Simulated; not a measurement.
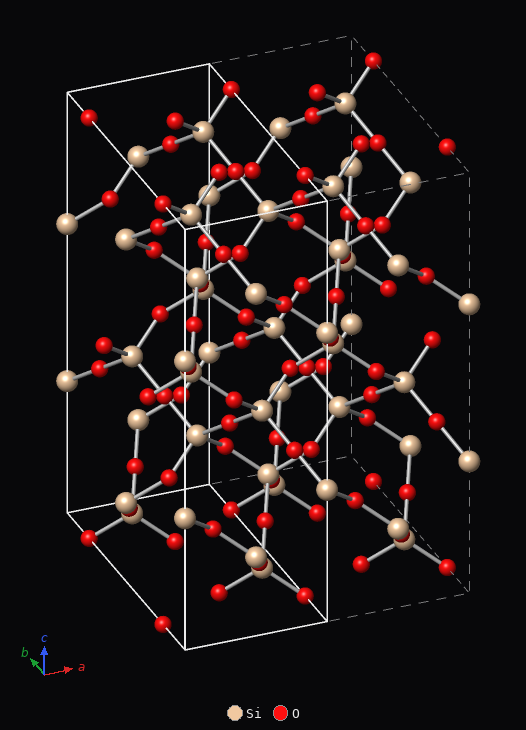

The crystal in a ball-and-stick representation, seen from a general direction. The structure is repeated 2×1×1 times; solid lines mark one conventional unit cell.

Characterise what is shown.

This is SiO2. The atoms follow space group Fddd (No. 70); the Bravais lattice is face-centred orthorhombic. The cell holds 48 atoms (16 Si, 32 O), Z = 16. Si bonds to four O in a tetrahedral arrangement. About every O there are two Si. The bonds build a three-dimensional framework.

Its origin is a structure listed in the Materials Project. Earlier steps of the study may have refined or changed the cell and positions. It went into a calculation with the program.

At this level of theory the cell isn't at rest (compressed, at 5 GPa), so its distances can differ from those at equilibrium, the more so the softer the solid.

Time and hardware: the run behind this (12 atoms in its input) took 8.8 s of wall time on one thread of Intel Xeon 6975P-C (Granite Rapids). The host was shared with other jobs. The program was a development build.
